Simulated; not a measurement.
BeAu

```
CELL_PARAMETERS angstrom
4.77762 0.00000 0.00000
0.00000 4.77762 0.00000
0.00000 0.00000 4.77762
ATOMIC_POSITIONS crystal
Be 0.84619 0.84619 0.84619
Be 0.65381 0.15381 0.34619
Be 0.34619 0.65381 0.15381
Be 0.15381 0.34619 0.65381
Au 0.15380 0.15380 0.15380
Au 0.34620 0.84620 0.65380
Au 0.65380 0.34620 0.84620
Au 0.84620 0.65380 0.34620
```

Space group P2₁3; changed on purpose from its base cell (volume × 1.06, shape and atoms relaxed); computed pressure about −8 GPa in this cell.

All numbers below come from DFT r2SCAN, scalar-relativistic, plane waves, PAW.

**What will maps of the valence pseudo-density and electron localisation function show?**

Be–Au (2.56 Å): ρ at the midpoint is about 0.36 e/Å³; the ELF is about 0.40 at the midpoint.

**Does the calculation make it a metal, or give it a gap?**

It has no gap at the Fermi level at this level of theory.

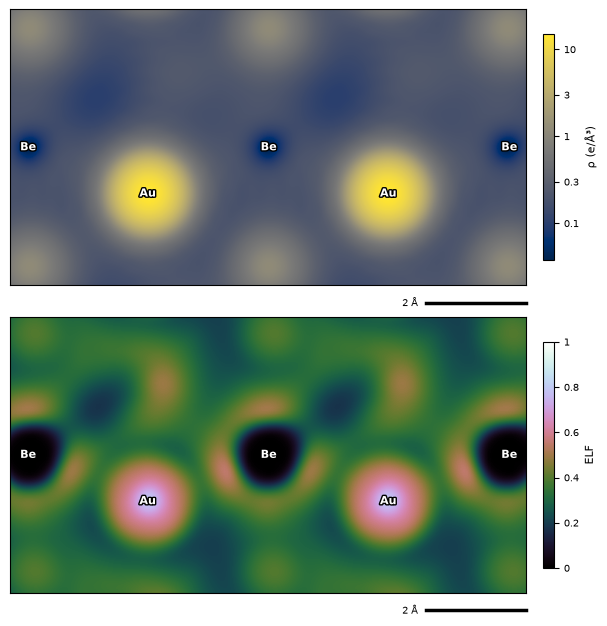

Computed valence pseudo-density and electron localisation function on the (010) plane of the conventional cell, in this order. Atoms just off the plane (Be, 0.9 Å away and Au, 0.9 Å away) can leave unmarked features too.

Run time: the r2SCAN relaxation behind this (8 atoms in its input) needed 35 s on 2 threads of virtual AMD Turin (Zen 5), with a peak memory of 0.8 GiB. Launch command: `dft run input.yaml --threads 2 --pin off --max-ram 5120MiB --backend cpu --events-out ev --progress --plain --runs-dir out`. The host was shared with other jobs. The program was a development build.
